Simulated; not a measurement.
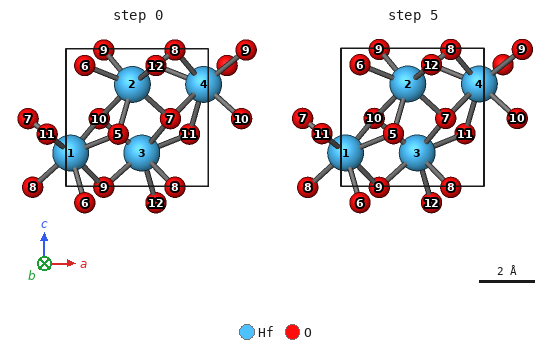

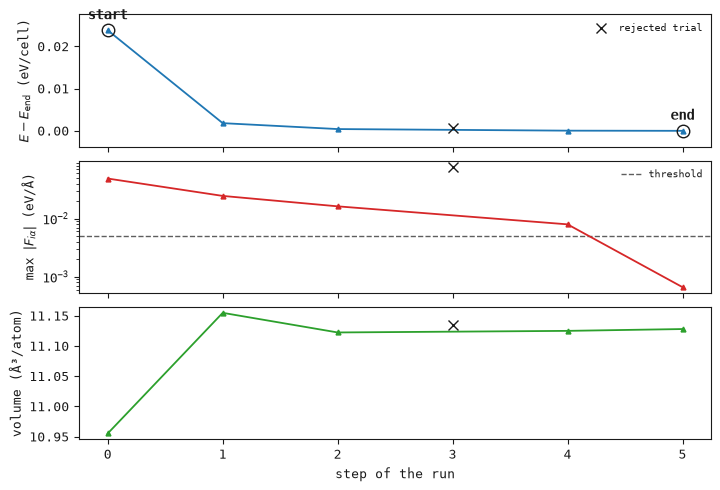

First and last geometry of a relaxation of solid HfO$_{2}$ (set up in Pca2_1), with the history of the run. Style: ball-and-stick. Shown: the cell of the calculation, along the b axis.

Level of theory: DFT r2SCAN, scalar-relativistic, plane waves, PAW.

Input
```yaml
crystal:
  lattice:
    - [5.21946336, 0.0, 0.0]
    - [0.0, 5.00476369, 0.0]
    - [0.0, 0.0, 5.03268505]
  atoms:
    - { symbol: Hf, position: [0.033006, 0.26747918, 0.24144035] }
    - { symbol: Hf, position: [0.466994, 0.26747918, 0.74144035] }
    - { symbol: Hf, position: [0.533006, 0.73252082, 0.24144035] }
    - { symbol: Hf, position: [0.966994, 0.73252082, 0.74144035] }
    - { symbol: O, position: [0.36787255, 0.0713546, 0.37926726] }
    - { symbol: O, position: [0.13212745, 0.0713546, 0.87926726] }
    - { symbol: O, position: [0.73394852, 0.46011695, 0.49229239] }
    - { symbol: O, position: [0.76605148, 0.46011695, 0.99229239] }
    - { symbol: O, position: [0.26605148, 0.53988305, 0.99229239] }
    - { symbol: O, position: [0.23394852, 0.53988305, 0.49229239] }
    - { symbol: O, position: [0.86787255, 0.9286454, 0.37926726] }
    - { symbol: O, position: [0.63212745, 0.9286454, 0.87926726] }
basis:
  ecutwfc: 500
kpoints:
  mp_grid: { grid: [6, 6, 6] }
hamiltonian:
  xc: r2scan
scf:
  occupations: { method: gaussian, width: 0.02 }
output:
  forces: true
  stress: true
  eigenvalues: true
relax:
  adjacent_minimum: "off"
  f_tol: 0.005
  max_steps: 80
  cell: { stress_tol: 0.05 }
```

Launched with:
```bash
dft run input.yaml --threads 2 --pin off --max-ram 5120MiB --backend cpu --events-out ev --progress --plain --runs-dir out
```

Read the history and describe the run.

The run was cut off at its time limit before the program reported convergence, but its last step already meets the force threshold: the largest component is 0.00066 eV/Å against 0.005 eV/Å. The pressure is within 0.01 GPa of its target. The largest moves relative to the cell, 0.012 Å, are those of O7, O8, O9 and O10. O10 goes along [−2 −1 −1]. By element the largest moves are O 0.012 Å, Hf 0.004 Å. The volume changes by +1.6 %, with a 5.219 → 5.247 Å (+0.5 %), b 5.005 → 5.031 Å (+0.5 %), c 5.033 → 5.059 Å (+0.5 %). Near-neighbour distances that change, for instance: Hf1–Hf2 3.386 → 3.407 Å, Hf1–Hf3 3.497 → 3.518 Å, Hf1–Hf4 3.445 → 3.466 Å, Hf1–O9 2.216 → 2.235 Å. The space group stays Pca2_1 (No. 29). The energy falls by 23.8 meV per cell of the calculation in 4 accepted moves (5 points after the start). The largest force component goes from 0.049 to 0.00066 eV/Å. The pressure goes from 3.98 to 0.00 GPa. The line search rejected the trial step at point 3 of the run, counted from 0. The run took 9.1 min on 2 threads of Arm Neoverse V2, on a shared host, peak memory 1.2 GiB.
